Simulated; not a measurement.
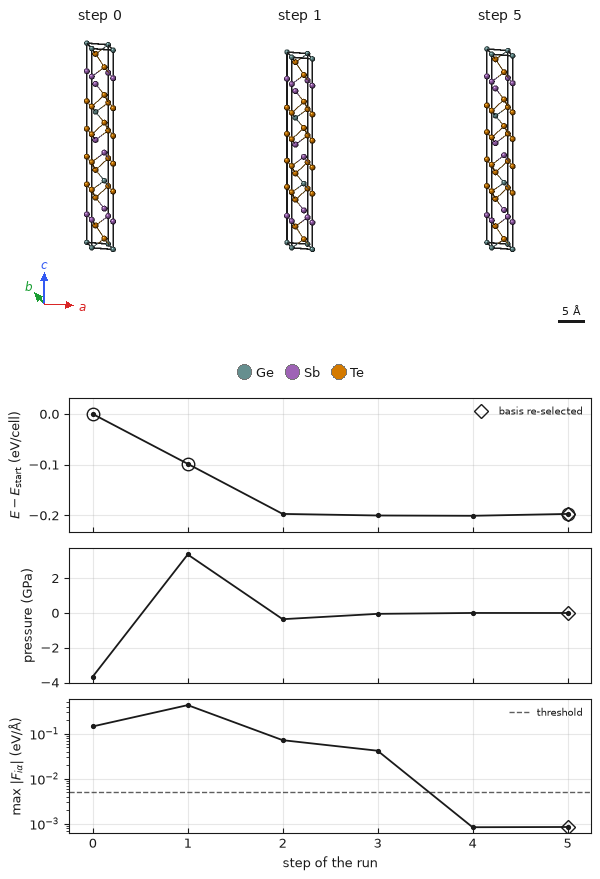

Frames of a relaxation of crystalline GeSb$_{2}$Te$_{4}$ (set up in R-3m), marked on the history of the run. The picture is a ball-and-stick view of the conventional cell (3 times the calculation's cell), seen slightly off an axis. Lengths and directions refer to the drawn axes.

Level of theory: DFT LDA, scalar-relativistic, plane waves, PAW. Settings: plane-wave cutoff 420 eV; k-point mesh 12 × 12 × 12; occupations gaussian; smearing width 0.1 eV; no spin polarisation; cell and atoms relaxed; force threshold 0.005 eV/Å; at most 80 steps.

Q: What happens along the run?

A: After 4 accepted moves (5 points after the start) the energy has fallen by 0.197 eV per cell of the calculation. The largest force component goes from 0.15 to 0.00085 eV/Å. The pressure goes from −3.66 to 0.00 GPa. The SCF was repeated once at an unchanged geometry on a basis and grid sized afresh for the cell, which shifted the energy by 3.6 meV per cell of the calculation at most. The largest moves relative to the cell, 0.038 Å, are those of Sb atoms. By element the largest moves are Sb 0.038 Å, Te 0.035 Å. Ge stays in place. The volume changes by −7.3 %, with a = b 4.319 → 4.218 Å (−2.3 %), c 39.684 → 38.547 Å (−2.9 %). Near-neighbour distances that change, for instance: Ge–Te 3.006 → 2.912 Å, Te–Te 3.305 → 3.223 Å, Sb–Te 3.035 → 2.999 Å. The space group stays R-3m (No. 166). Energy changes below include the shifts from bases selected anew. From step 0 to 1: Te atoms move most (0.03 Å), volume −11.4 %, energy −98.2 meV per cell of the calculation. From step 1 to 5: Sb atoms move most (0.04 Å), volume +4.5 %, energy −98.8 meV per cell of the calculation.

| step | E − E(0), meV/atom | largest force component, eV/Å | pressure, GPa | volume, Å³/atom | note |
| --- | --- | --- | --- | --- | --- |
| 0 | 0.00 | 0.1464 | -3.66 | 30.522 |  |
| 1 | -14.03 | 0.4356 | 3.37 | 27.053 |  |
| 2 | -28.13 | 0.0724 | -0.36 | 28.503 |  |
| 3 | -28.58 | 0.0422 | -0.05 | 28.330 |  |
| 4 | -28.66 | 0.0008 | 0.00 | 28.283 |  |
| 5 | -28.14 | 0.0009 | 0.00 | 28.283 | same geometry, new basis |

The LDA cell relaxation behind this (7 atoms in its input) needed 3.8 min (wall time) on 2 threads of Intel Xeon 6975P-C (Granite Rapids), with a peak memory of 1.8 GiB. Launch command: `dft run input.yaml --threads 2 --pin off --max-ram 5120MiB --backend cpu --events-out ev --progress --plain --runs-dir out`. The host was shared with other jobs. The program was a development build.
